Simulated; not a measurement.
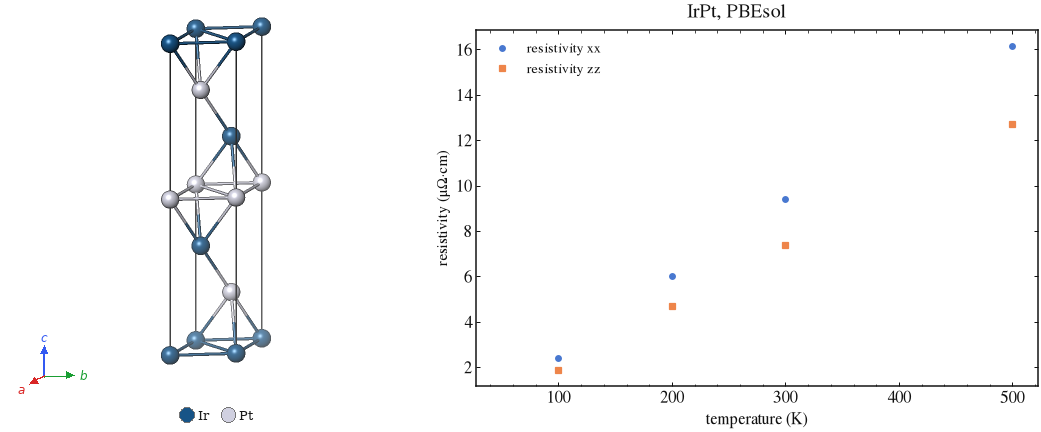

The figure shows the resistivity xx and resistivity zz against temperature for IrPt, space group R-3m (No. 166). The conventional cell is drawn beside the plot.

Cell as given: a = 4.710 Å, b = 4.710 Å, c = 4.710 Å, α = 33.96°, β = 33.96°, γ = 33.96°; 2 atoms.

How it was computed, with an electronic-structure code: plane-wave density functional theory, PAW datasets, Methfessel-Paxton smearing 0.2 eV: resistivity and Hall coefficient from the Boltzmann equation with scattering by harmonic phonons alone, displaced supercell. Level: PBEsol, no spin polarisation.

- PAW set: soft_2
- wave cutoff: 420 eV
- k mesh: 14×14×14
- supercell: (2, 2, 2)
- fine mesh: 28×28×28

The point at temperature 50 K is left out of the plot. What does the calculation give there?

```
temperature (K)  resistivity xx (μΩ·cm)  resistivity zz (μΩ·cm)
             50                     0.5                     0.4
```

Limits of the calculation: no spin-orbit coupling, which matters for these elements; not converged in the fine mesh; small supercell, couplings not converged in it.

Cost: the PBEsol phonon run behind this took 20 min (wall time) on 8 threads of Arm Neoverse V1, with a peak memory of 12 GiB. Launch command: `dft run input.yaml --threads 8 --pin off --max-ram 15360MiB --backend cpu --events-out ev --progress --plain --runs-dir out`. The host was shared with other jobs. The program was a development build.
